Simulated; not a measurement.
Here is a crystal structure:

```cif
data_structure
_symmetry_space_group_name_H-M 'P 1'
_symmetry_Int_Tables_number 1
_cell_length_a 3.6600
_cell_length_b 3.6600
_cell_length_c 6.0366
_cell_angle_alpha 90.000
_cell_angle_beta 90.000
_cell_angle_gamma 120.000
_cell_volume 70.03
loop_
_atom_site_label
_atom_site_type_symbol
_atom_site_fract_x
_atom_site_fract_y
_atom_site_fract_z
_atom_site_occupancy
Ga1 Ga 0.66667 0.33333 0.50049 1
Ga2 Ga 0.33333 0.66667 0.00049 1
P1 P 0.66667 0.33333 0.87351 1
P2 P 0.33333 0.66667 0.37351 1
```

Q: What crystal do these data define?

A: Chemical formula GaP. Space group: P6_3mc (No. 186). Lattice: primitive hexagonal. It adopts the structure known as wurtzite. It has 4 atoms to the cell (2 Ga, 2 P). The neighbours of Ga are four P in a tetrahedral arrangement at 2.25 Å. P is linked to four Ga in a tetrahedral arrangement at 2.25 Å. The bonds build a three-dimensional framework.

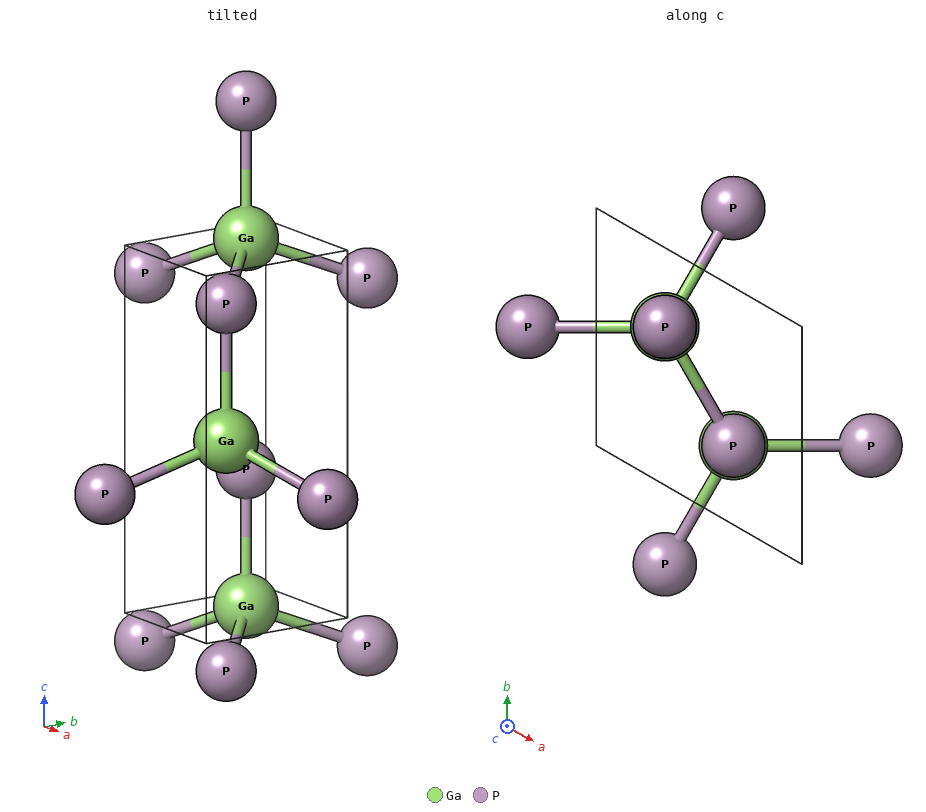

Drawn in the ball-and-stick manner and seen slightly off an axis and along the c axis. Lines trace the edges of the conventional unit cell. Some atoms of the next cells are drawn as well. Colours: gallium green, phosphorus pink.

The starting point was a structure listed in the Materials Project. The cell was then strained or its atoms displaced on purpose. A calculation with the program used it as input.

At this level of theory the cell isn't at rest (compressed, at 19 GPa), so its distances can differ from those at equilibrium, the more so the softer the solid.

Timing: the HSE06 single point behind this (4 atoms in its input) needed 55 s of wall time on 4 threads of Arm Neoverse V2, with a peak memory of 1.7 GiB. Launch command: `dft run input.yaml --threads 4 --pin off --max-ram 4608MiB --backend cpu --events-out ev --progress --plain --runs-dir out`. The host was shared, and the program was a development build.
